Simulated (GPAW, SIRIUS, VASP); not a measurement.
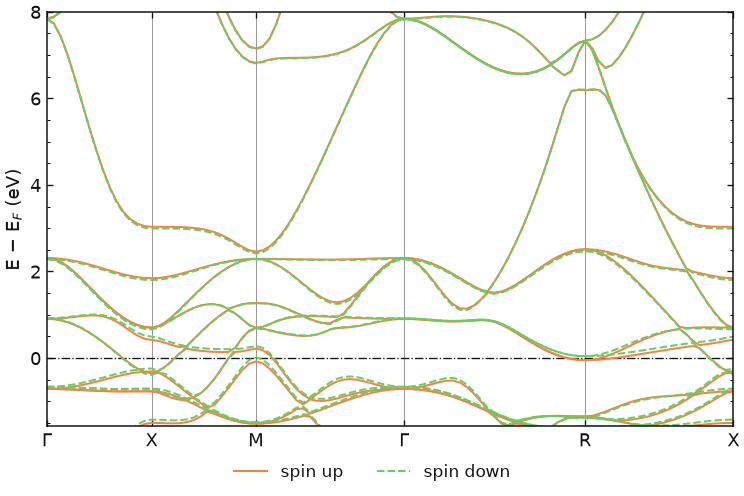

Band structure. Energies are counted from the Fermi level.

> Which of these calculations gave it?
A. CsCl-type TiFe, space group Pm-3m, 2 atoms in the cell, cell stretched (cubic a = 3.206 Å); LDA
B. zincblende InP, space group F-43m (No. 216), 2 atoms in the primitive cell (cubic a = 5.861 Å); PBE
C. SrAuSi₃, space group I4mm (No. 107), 5 atoms in the primitive cell (a = 4.428 Å, c = 9.910 Å (tetragonal axes)); TPSS

A. A metal: bands cross the Fermi level along this path. At Γ the nearest levels lie 0.67 eV below and 0.91 eV above the Fermi level. A simple cubic lattice: the path Γ–X–M–Γ–R–X runs through the special points of its Brillouin zone.

SIRIUS 7.12.0; LDA, all-electron FP-LAPW (ZORA valence), collinear spin, ferromagnetic start, no spin-orbit coupling, 9×9×9 k mesh, Gaussian smearing of 0.02 eV.

A moment of about a tenth of a μB was left, which can be a remnant of the start and isn't listed.

Timing: 3 timed runs behind this (inputs of 2 to 5 atoms) needed 60 s to 20 min of wall time each, on one thread of Arm Neoverse V2 or Intel Xeon 6975P-C (Granite Rapids). The hosts were shared with other jobs, which can slow a run.
